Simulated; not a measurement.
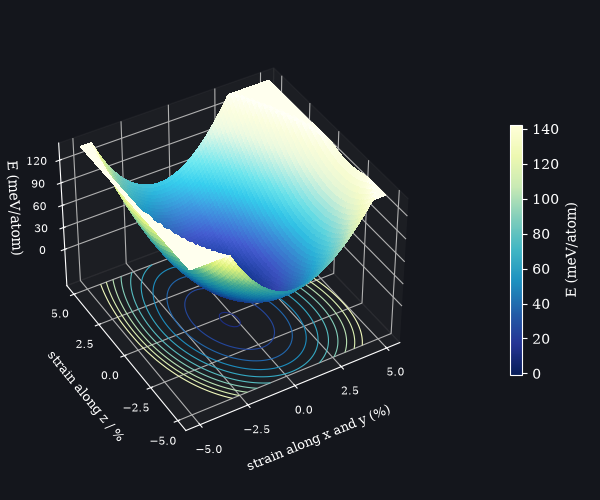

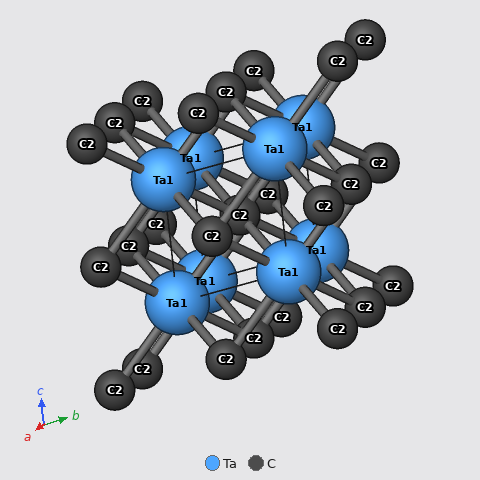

Energy landscape of TaC (Fm-3m, No. 225; 2 atoms in the cell). 
- The cell is strained homogeneously, by one strain along x and y and another along z, with fractional coordinates fixed (x, y and z along the cube axes).
- The first coordinate is: strain along x and y; the second: strain along z.
- Grid: 5 × 5 points.
- Points are written as (first, second).
- All energies are given in meV/atom relative to the lowest grid point.
- The reference cell is the one listed in the database, not relaxed at this level.
- Theory: DFT PBEsol, scalar-relativistic, plane waves, PAW. Settings: cutoff 420 eV, k-mesh 18×18×18, gaussian smearing 0.15 eV, no spin polarisation.

Drawn: a relief with its contours projected below, the highest walls cut off. Between grid points the surface is interpolated. The second picture is the structure at the lowest point

Where are the wells?

Answer. The lowest grid point is at (0.0 %, 0.0 %). It is the only kind of minimum in the scanned range. The highest grid point, (−5.0 %, −5.0 %), lies 271 meV/atom above the lowest. Round the minimum the valley is somewhat tilted: raising strain along x and y shifts the best value of strain along z downwards (coupling k₁₂/√(k₁₁k₂₂) about 0.2).

Grid values (meV/atom):

```csv
"strain along z ↓, strain along x and y →",−5.0,−2.5,0.0,2.5,5.0
5.0,180,73,64,130,253
2.5,156,39,20,76,189
0.0,157,30,0,45,147
−2.5,192,54,12,45,138
−5.0,271,119,66,88,169
```
